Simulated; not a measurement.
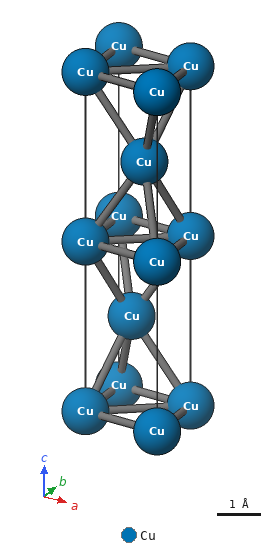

The starting point is a crystal of Cu (set up in P6_3/mmc). The picture is a ball-and-stick view of the cell of the calculation, seen slightly off an axis.

Theory: DFT PBEsol, scalar-relativistic, plane waves, PAW. Set-up: plane-wave cutoff 420 eV; k-point mesh 18 × 18 × 6; occupations gaussian; smearing width 0.1 eV. Spin polarisation is switched on in some of the runs only.

Change: Every copper atom is replaced by cobalt, which gives Co. Cell and atoms are relaxed again (to zero pressure within 0.1 GPa, forces under 0.01 eV/Å).

The input:
```yaml
crystal:
  lattice:
    - [2.4424609933, 0.0, 0.0]
    - [-1.2212304967, 2.1152332679, 0.0]
    - [0.0, 0.0, 7.9824990528]
  atoms:
    - { symbol: Co, position: [0.0, 0.0, 0.0], spin: 1.85 }
    - { symbol: Co, position: [0.3333333333, 0.6666666667, 0.25], spin: 1.87 }
    - { symbol: Co, position: [0.0, 0.0, 0.5], spin: 1.85 }
    - { symbol: Co, position: [0.6666666667, 0.3333333333, 0.75], spin: 1.87 }
basis:
  ecutwfc: 420
kpoints:
  mp_grid: { grid: [18, 18, 6] }
hamiltonian:
  xc: pbesol
scf:
  occupations: { method: gaussian, width: 0.1 }
output:
  forces: true
  stress: true
  eigenvalues: true
  populations: true
magnetization:
  spin_polarized: true
relax:
  adjacent_minimum: "off"
  f_tol: 0.01
  max_steps: 60
  cell: { stress_tol: 0.1 }
```

Run as
```bash
dft run input.yaml --threads 1 --pin off --max-ram 2560MiB --backend cpu --events-out ev --progress --plain --runs-dir out
```

Q: What is the effect?

A: The volume per atom goes from 11.32 to 10.39 Å³. The volume changes by −8.2 %, with a = b 2.520 → 2.455 Å (−2.6 %), c 8.235 → 7.966 Å (−3.3 %). The space group stays P6_3/mmc (No. 194). The absolute magnetisation per cell goes from 0.00 to 6.92 μB (net moment 0.00 and 6.39 μB). Both are metals.

The changed structure in the same view:

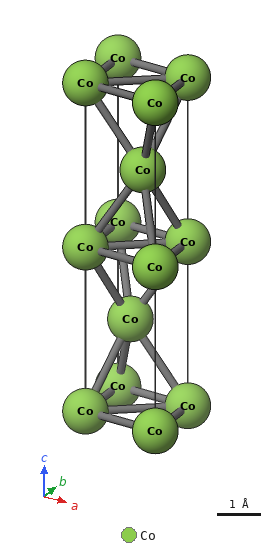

Run times: of two of the runs behind this (PBEsol cell relaxation; inputs of 4 atoms), the shorter took 28 s of wall time and the longer 60 s, on one thread of AMD EPYC 9R45 (Zen 5). The hosts were shared, so the times are rough. The program was a development build.
